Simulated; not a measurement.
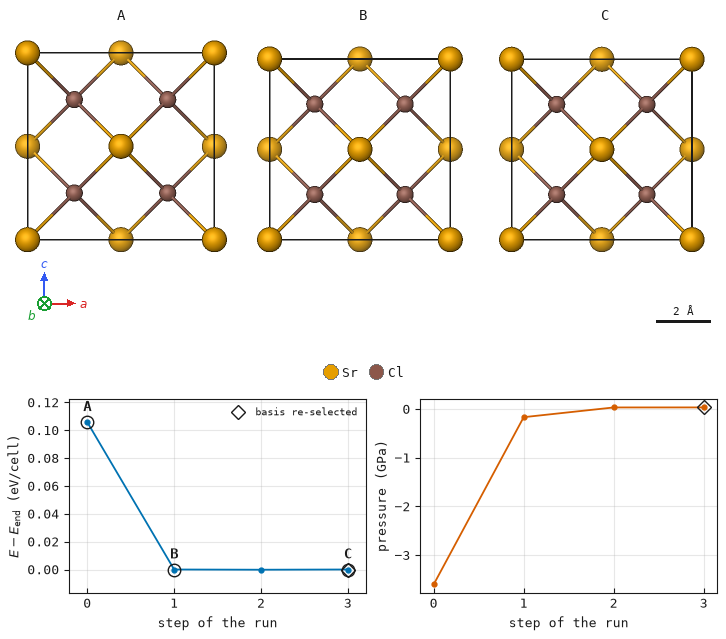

Frames of a relaxation of a crystal of SrCl2 (built on the measured structure type), marked on the history of the run. A ball-and-stick model of the conventional cell (4 times the calculation's cell), seen along the b axis. Lengths and directions refer to the drawn axes.

The calculation used DFT, LDA, plane waves, PAW.

Input
```yaml
crystal:
  lattice:
    - [0.0, 3.5192138322, 3.5192138322]
    - [3.5192138322, 0.0, 3.5192138322]
    - [3.5192138322, 3.5192138322, 0.0]
  atoms:
    - { symbol: Sr, position: [0.0, 0.0, 0.0] }
    - { symbol: Cl, position: [0.25, 0.25, 0.25] }
    - { symbol: Cl, position: [0.75, 0.75, 0.75] }
kpoints:
  mp_grid: { grid: [6, 6, 6] }
hamiltonian:
  xc: lda
scf:
  occupations: { method: fermi_dirac, width: 0.02 }
relax:
  f_tol: 0.005
  cell: {}
```

Run as
```bash
dft run input.yaml --threads 2 --pin off --max-ram 2211MiB --backend cpu --events-out ev --progress --plain --runs-dir out
```

> Describe the path.

After 2 accepted moves (3 points after the start) the energy has fallen by 0.106 eV per cell of the calculation. All forces vanish by symmetry, so only the cell relaxes. Pressure: −3.60 GPa at the start and 0.03 GPa at the end. The SCF was repeated once at an unchanged geometry on a basis and grid sized afresh for the cell, which shifted the energy by 0.2 meV per cell of the calculation at most. No atom moves by more than 0.005 Å relative to the cell. The volume changes by −9.9 %, with a = b = c 7.038 → 6.798 Å (−3.4 %). Near-neighbour distances that change, for instance: Sr1–Cl2 3.048 → 2.944 Å. The space group stays Fm-3m (No. 225). The run took 2.5 s on 2 threads of Arm Neoverse V2, on a shared host, peak memory 0.31 GiB. Energy changes below include the shifts from bases selected anew. From step 0 to 1: volume −9.5 %, energy −0.106 eV per cell of the calculation. From step 1 to 3: volume −0.5 %, energy +0.0 meV per cell of the calculation.

```json
{"step": "0", "E − E(0), meV/atom": "0.00", "pressure, GPa": "-3.60", "volume, Å³/atom": "29.057", "note": ""}
{"step": "1", "E − E(0), meV/atom": "-35.28", "pressure, GPa": "-0.17", "volume, Å³/atom": "26.304", "note": ""}
{"step": "2", "E − E(0), meV/atom": "-35.33", "pressure, GPa": "0.03", "volume, Å³/atom": "26.184", "note": ""}
{"step": "3", "E − E(0), meV/atom": "-35.28", "pressure, GPa": "0.03", "volume, Å³/atom": "26.184", "note": "same geometry, new basis"}
```
